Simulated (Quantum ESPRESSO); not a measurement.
## ZnSe: 7 runs along one coordinate

System: ZnSe (F-43m, 2 atoms in the cell).
Method: Kohn-Sham DFT of a periodic cell, PBE, JTH 2.0 PBE, no spin polarisation (Quantum ESPRESSO 7.5).

The 7 runs differ only in the geometry, by an even scaling of the cell at fixed fractional positions. The structure derives from an entry of the Crystallography Open Database.

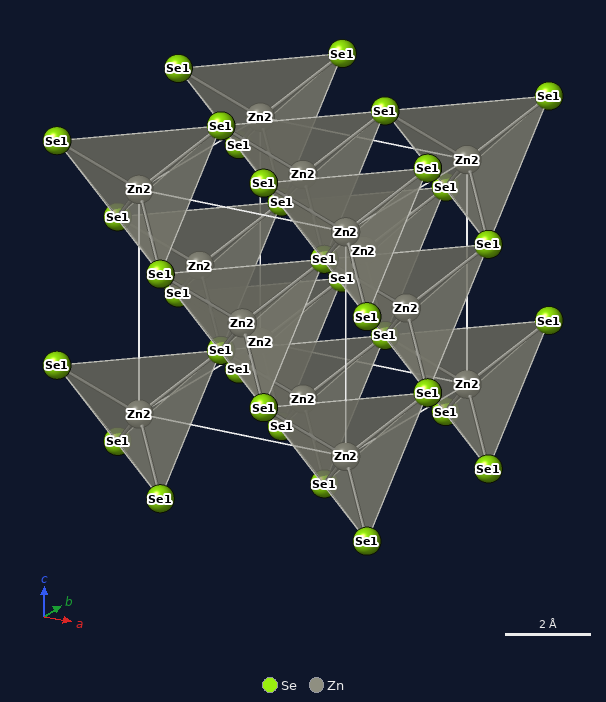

Figure 1. The structure of run 4 (polyhedral view of the cell 4 times as large as that of the calculation, set on its symmetry axes, seen at an oblique angle; polyhedra are completed across the faces of the cell; atoms are numbered from 1 in the order of the input). An atom can appear more than once, as a periodic image.

### Input of run 4
```
&CONTROL
  calculation = 'scf'
  prefix = 'pwscf'
  outdir = './tmp'
  pseudo_dir = './pseudo'
  tprnfor = .true.
  tstress = .true.
  disk_io = 'nowf'
/
&SYSTEM
  ibrav = 0
  nat = 2
  ntyp = 2
  ecutwfc = 36
  ecutrho = 216
  nbnd = 15
  occupations = 'smearing'
  smearing = 'fd'
  degauss = 0.00367493
/
&ELECTRONS
  conv_thr = 4d-10
  electron_maxstep = 120
  mixing_beta = 0.5
/
ATOMIC_SPECIES
Se    78.9710 Se.GGA_PBE-JTH.UPF
Zn    65.3800 Zn.GGA_PBE-JTH.UPF
CELL_PARAMETERS angstrom
   0.0000000000    2.8338000000    2.8338000000
   2.8338000000    0.0000000000    2.8338000000
   2.8338000000    2.8338000000    0.0000000000
ATOMIC_POSITIONS crystal
Se     0.7500000000    0.7500000000    0.7500000000
Zn     0.0000000000    0.0000000000    0.0000000000
K_POINTS automatic
8 8 8 0 0 0
```

Command:
```bash
OMP_NUM_THREADS=1 pw.x -in pw.in > pw.out
```

Lattice vectors (Å) and fractional positions of run 4:
```
   0.000000    2.833800    2.833800
   2.833800    0.000000    2.833800
   2.833800    2.833800    0.000000
Se  0.750000  0.750000  0.750000
Zn  0.000000  0.000000  0.000000
```

Run 2 differs from it as follows:
```diff
-   0.0000000000    2.8338000000    2.8338000000
-   2.8338000000    0.0000000000    2.8338000000
-   2.8338000000    2.8338000000    0.0000000000
+   0.0000000000    2.7955007105    2.7955007105
+   2.7955007105    0.0000000000    2.7955007105
+   2.7955007105    2.7955007105    0.0000000000
```

### Results, with one run withheld

| run | volume per atom (Å³) | free energy per atom, from the lowest run given (meV) | pressure (GPa) | gap on the mesh (eV) |
| --- | --- | --- | --- | --- |
| 1 | 21.391 | 43.84 | 6.59 | 1.54 |
| 2 | 21.846 | ? | ? | ? |
| 3 | 22.301 | 14.37 | 3.28 | 1.37 |
| 4 | 22.757 | 5.91 | 1.92 | 1.29 |
| 5 | 23.212 | 1.43 | 0.66 | 1.21 |
| 6 | 23.667 | 0.00 | −0.47 | 1.13 |
| 7 | 24.122 | 2.06 | −1.56 | 1.06 |

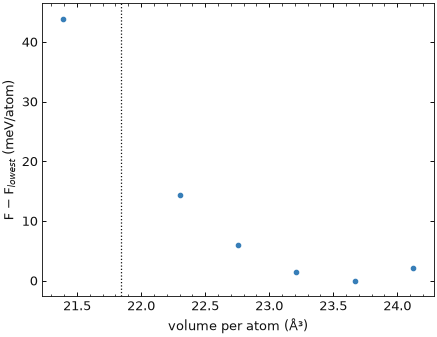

Figure 2. Free energy per atom of the runs given; the dotted line marks run 2.

What should run 2 give?

A cubic polynomial in V^(−2/3) (the Birch–Murnaghan form), fitted to the 6 runs given, misses them by at most 0.12 meV per atom. With x = V^(−2/3) − 0.12408 Å⁻², it reads F = 4.3514 + 3322.9 x + 6.4217e+05 x² − 1.2353e+06 x³ (meV per atom). At run 2 it gives 26.87 meV per atom, and the run itself gives 26.75. The slope of the fit gives a pressure −dF/dV of 5.16 GPa there, and the run prints 4.86 GPa. The two needn't agree exactly: the fit is approximate, and the printed stress carries an error of its own. The fit has its minimum at 23.609 Å³ per atom, where V d²F/dV² gives 58 GPa: the bulk modulus at this level, since symmetry fixes the shape and the positions. The gap on the mesh goes, without turning, from 1.54 eV in run 1 to 1.06 eV in run 7; run 2 has 1.45 eV. These are gaps of this functional on this mesh, which can miss the band edges; they aren't the measured gap.

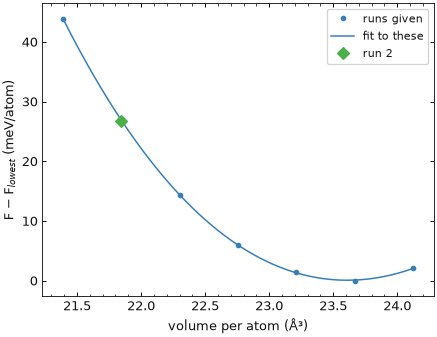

Figure 3. The fit and the withheld run.

### Some lines of the output (run 2)
```
[...]
     total energy              =    -433.26029723 Ry
     total energy              =    -433.26126511 Ry
     total energy              =    -433.26153165 Ry
     total energy              =    -433.26160462 Ry
     total energy              =    -433.26162309 Ry
     total energy              =    -433.26161970 Ry
     total energy              =    -433.26162135 Ry
     total energy              =    -433.26162140 Ry
     total energy              =    -433.26162142 Ry
     the Fermi energy is     7.3812 ev
!    total energy              =    -433.26162142 Ry
     The total energy is F=E-TS. E is the sum of the following terms:
     Computing stress (Cartesian axis) and pressure
          total   stress  (Ry/bohr**3)                   (kbar)     P=       48.58
```

Notes on the run: negative rho.

Time and hardware: 7 timed runs behind this (PBE single point; inputs of 2 atoms) took 14 to 15 s of wall time each (median 15 s), on one thread of AMD EPYC 7B13 (Zen 3). The hosts were shared with other jobs.
